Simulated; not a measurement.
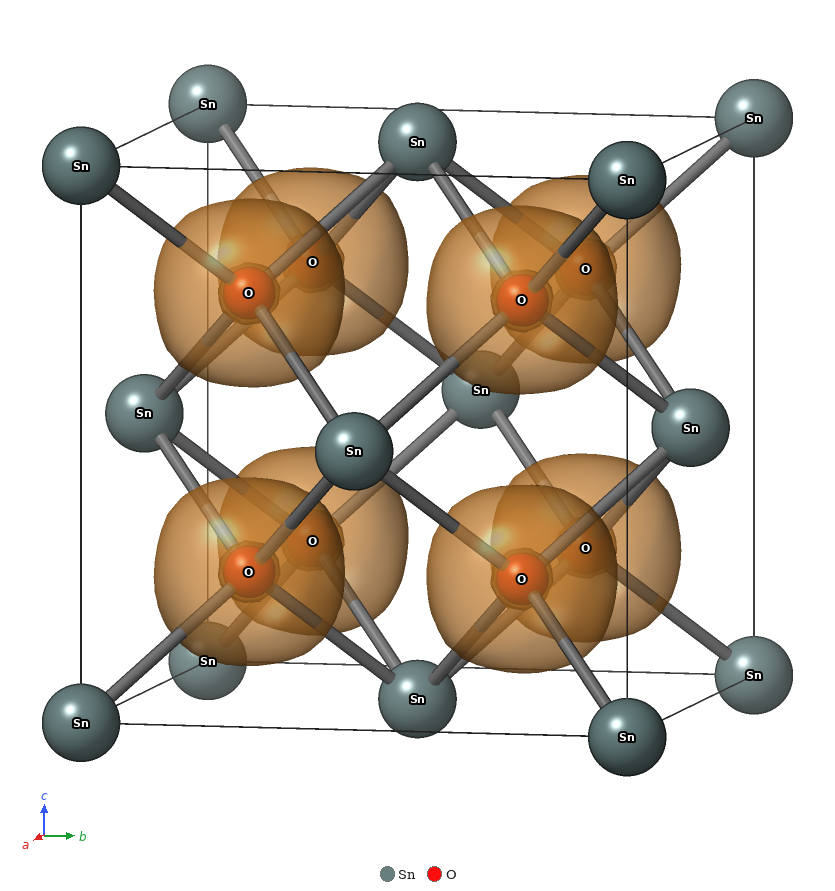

The picture shows: SnO2. Isosurface of the ELF at 0.6 (orange), seen slightly off an axis. Core shells and regions of very low density are left out. Sticks mark near contacts.

Space group Fm-3m; a cell that goes back to a database of computed crystals (as listed there, or changed since), not necessarily the ambient phase.

The calculation used an electronic-structure code, DFT PBE, scalar-relativistic, plane waves, PAW.

In a PAW calculation such maps are meaningful between the atoms, not at the nuclei.

Q: What do the ELF domains correspond to?

A: The surface consists of eight regions wrapped around O (the valence shell of each), counted in one cell of 12 atoms. Regions shared between cells count once. Along the contacts the grid gives the following. Sn–O (2.23 Å): the ELF peaks at about 0.85 in the valence shell of O, 0.6 Å from its nucleus, and is about 0.25 at the midpoint (no shared electron pair shows on this line).

The PBE single point behind this (3 atoms in its input) took 7 s of wall time on one thread of Intel Xeon Platinum 8259CL (Skylake/Cascade Lake), with a peak memory of 0.44 GiB. The host was shared, so the time is rough. The program was a development build.
